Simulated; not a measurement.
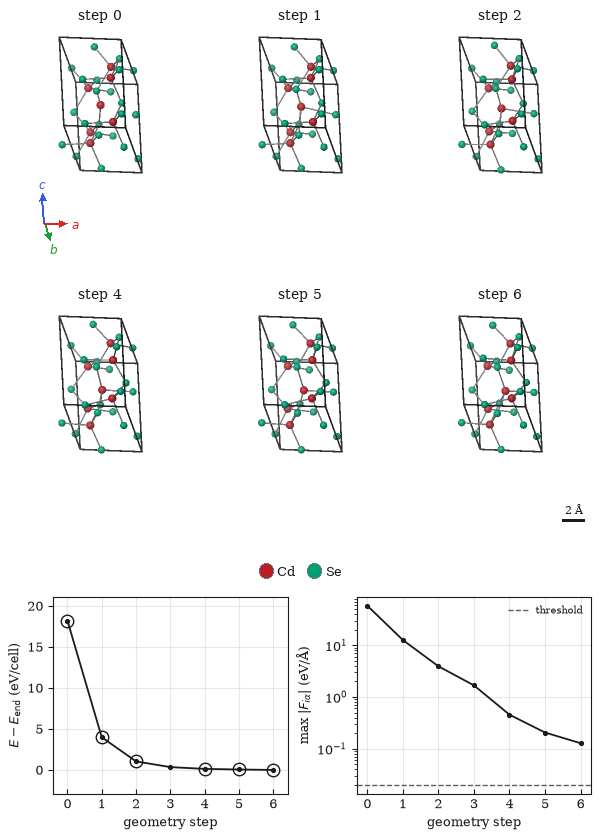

Frames of a relaxation of a defect cell of composition Cd$_{7}$Se$_{8}$ (cell charge −2) (started half-way along a vacancy jump, in the symmetry of that start), marked on the history of the run. A ball-and-stick model of the cell of the calculation (origin shifted), seen from a free direction.

Computed with DFT PBE, scalar-relativistic, plane waves, PAW.

Input file:
```yaml
crystal:
  lattice:
    - [2.1918967987, -3.7964766202, 7.1529442853]
    - [2.1918967987, -3.7964766202, -7.1529442853]
    - [4.3837935972, 7.5929532404, 0.0]
  atoms:
    - { symbol: Cd, position: [0.6664754504, 0.666857883, 0.3333333333] }
    - { symbol: Cd, position: [0.1664754504, 0.166857883, 0.8333333333] }
    - { symbol: Cd, position: [0.6664754504, 0.666857883, 0.8333333333] }
    - { symbol: Cd, position: [0.3748087837, 0.1251912163, 0.25] }
    - { symbol: Cd, position: [0.083142117, 0.5835245496, 0.1666666667] }
    - { symbol: Cd, position: [0.583142117, 0.0835245496, 0.6666666667] }
    - { symbol: Cd, position: [0.083142117, 0.5835245496, 0.6666666667] }
    - { symbol: Se, position: [0.854357883, 0.4789754504, 0.3333333333] }
    - { symbol: Se, position: [0.354357883, 0.9789754504, 0.3333333333] }
    - { symbol: Se, position: [0.854357883, 0.4789754504, 0.8333333333] }
    - { symbol: Se, position: [0.354357883, 0.9789754504, 0.8333333333] }
    - { symbol: Se, position: [0.7710245496, 0.895642117, 0.1666666667] }
    - { symbol: Se, position: [0.2710245496, 0.395642117, 0.1666666667] }
    - { symbol: Se, position: [0.7710245496, 0.895642117, 0.6666666667] }
    - { symbol: Se, position: [0.2710245496, 0.395642117, 0.6666666667] }
total_charge: -2
basis:
  ecutwfc: 420
kpoints:
  mp_grid: { grid: [4, 4, 4] }
hamiltonian:
  xc: pbe
scf:
  occupations: { method: gaussian, width: 0.05 }
output:
  forces: true
  stress: true
  eigenvalues: true
  write_density: true
  write_potential: true
  elf: true
  volumetric_format: npy
relax:
  adjacent_minimum: "off"
  f_tol: 0.02
  max_steps: 60
  escape_saddle: false
```

Launched with:
```bash
dft run input.yaml --threads 4 --pin off --max-ram 9216MiB --backend cpu --events-out ev --progress --plain --runs-dir out
```

Q: Describe the path.

A: The run was cut off at its time limit before the relaxation converged, so the last structure is only a point on the way. The largest move is that of Cd4, 0.84 Å along [2 1 −2]. Largest moves by element: Cd 0.84 Å, Se 0.67 Å. The cell doesn't change. Some distances before and after: Cd4–Se9 1.553 → 2.594 Å, Cd4–Se8 3.467 → 2.744 Å, Cd4–Se11 3.467 → 2.762 Å, Cd5–Se13 2.688 → 2.907 Å. New near contacts form: Cd4–Se11 (3.47 → 2.76 Å), Cd4–Se8 (3.47 → 2.74 Å). Among the angles between lasting bonds that change: Se12–Cd3–Se15 109.6° → 135.8°, Se9–Cd5–Se13 109.3° → 89.3°, Se12–Cd1–Se13 109.6° → 128.8°. Over 6 geometry steps the energy falls by 18.201 eV per cell of the calculation. The largest force component goes from 58 to 0.13 eV/Å. From step 0 to 1: Cd4 moves most (0.20 Å), energy −14.210 eV per cell of the calculation. From step 1 to 2: Se8 moves most (0.19 Å), energy −2.950 eV per cell of the calculation. From step 2 to 4: Cd4 moves most (0.29 Å), energy −0.912 eV per cell of the calculation. From step 4 to 5: Cd4 moves most (0.20 Å), energy −74.1 meV per cell of the calculation. From step 5 to 6: Cd4 moves most (0.20 Å), energy −54.4 meV per cell of the calculation.

```json
{"step": "0", "E − E(0), meV/atom": "0.00", "largest force component, eV/Å": "58.3382"}
{"step": "1", "E − E(0), meV/atom": "-947.36", "largest force component, eV/Å": "12.6552"}
{"step": "2", "E − E(0), meV/atom": "-1144.05", "largest force component, eV/Å": "3.9288"}
{"step": "3", "E − E(0), meV/atom": "-1190.30", "largest force component, eV/Å": "1.6794"}
{"step": "4", "E − E(0), meV/atom": "-1204.84", "largest force component, eV/Å": "0.4549"}
{"step": "5", "E − E(0), meV/atom": "-1209.78", "largest force component, eV/Å": "0.2058"}
{"step": "6", "E − E(0), meV/atom": "-1213.41", "largest force component, eV/Å": "0.1279"}
```

Limits of the set-up: the periodic images lie only 8.4 Å apart, so the values are limited by the cell's size; the cell is charged, on a uniform background, and energies carry no finite-size correction.

The PBE relaxation behind this (15 atoms in its input) was stopped at its time limit after 17 min of wall time on 4 threads of Arm Neoverse V1, with a peak memory of 3 GiB. The host was shared with other jobs. The program was a development build.
